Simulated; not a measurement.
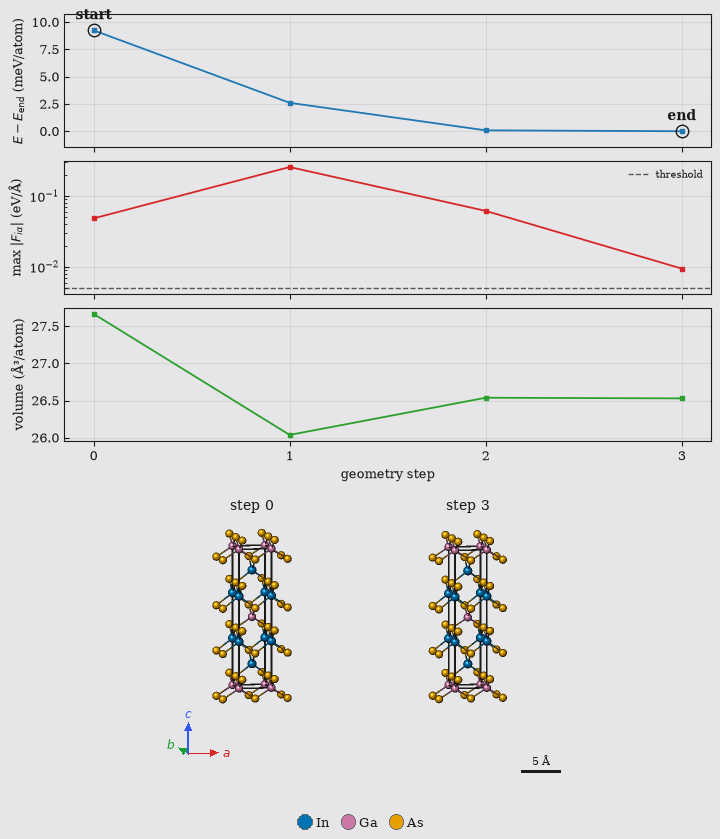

First and last geometry of a relaxation of crystalline In₂GaAs₃ (set up in I-4m2), with the history of the run. The picture is a ball-and-stick view of the conventional cell (2 times the calculation's cell), seen slightly off an axis. Lengths and directions refer to the drawn axes.

The calculation used an electronic-structure code, DFT r2SCAN, scalar-relativistic, plane waves, PAW.

Input file:
```yaml
crystal:
  lattice:
    - [-2.140184, 2.140184, 9.060064]
    - [2.140184, -2.140184, 9.060064]
    - [2.140184, 2.140184, -9.060064]
  atoms:
    - { symbol: In, position: [0.336756, 0.336756, 0.0] }
    - { symbol: In, position: [0.663244, 0.663244, 0.0] }
    - { symbol: Ga, position: [0.0, 0.0, 0.0] }
    - { symbol: As, position: [0.25, 0.75, 0.5] }
    - { symbol: As, position: [0.575475, 0.075475, 0.5] }
    - { symbol: As, position: [0.924525, 0.424525, 0.5] }
basis:
  ecutwfc: 500
kpoints:
  mp_grid: { grid: [12, 12, 12] }
hamiltonian:
  xc: r2scan
scf:
  occupations: { method: gaussian, width: 0.1 }
output:
  forces: true
  stress: true
  eigenvalues: true
  write_density: true
  write_potential: true
  elf: true
  volumetric_format: npy
relax:
  adjacent_minimum: "off"
  f_tol: 0.005
  max_steps: 80
  cell: { stress_tol: 0.05 }
```

Run as
```bash
dft run input.yaml --threads 1 --pin off --max-ram 2560MiB --backend cpu --events-out ev --progress --plain --runs-dir out
```

**Did the run converge, and what did it change?**

The run was cut off at its time limit before it had confirmed the relaxation, so the last structure need not be the relaxed one. The largest moves relative to the cell, 0.009 Å, are those of As5 and As6. As5 goes along −c. Largest moves by element: As 0.009 Å, In 0.007 Å. Ga stays in place. The volume changes by −4.1 %, with a = b 4.280 → 4.207 Å (−1.7 %), c 18.120 → 17.984 Å (−0.8 %). Among the contacts that change: Ga3–As5 2.540 → 2.499 Å, In1–As6 2.666 → 2.631 Å, In1–As4 2.655 → 2.623 Å. The space group stays I-4m2 (No. 119). The energy falls by 9.2 meV per atom in 3 geometry steps. The largest force component goes from 0.048 to 0.0094 eV/Å. The pressure goes from −2.34 to −0.03 GPa. The run took 42 min on 1 thread of Intel(R) Xeon(R) Processor @ 2.50GHz (Skylake/Cascade Lake) (shared host), peak memory 1.8 GiB.
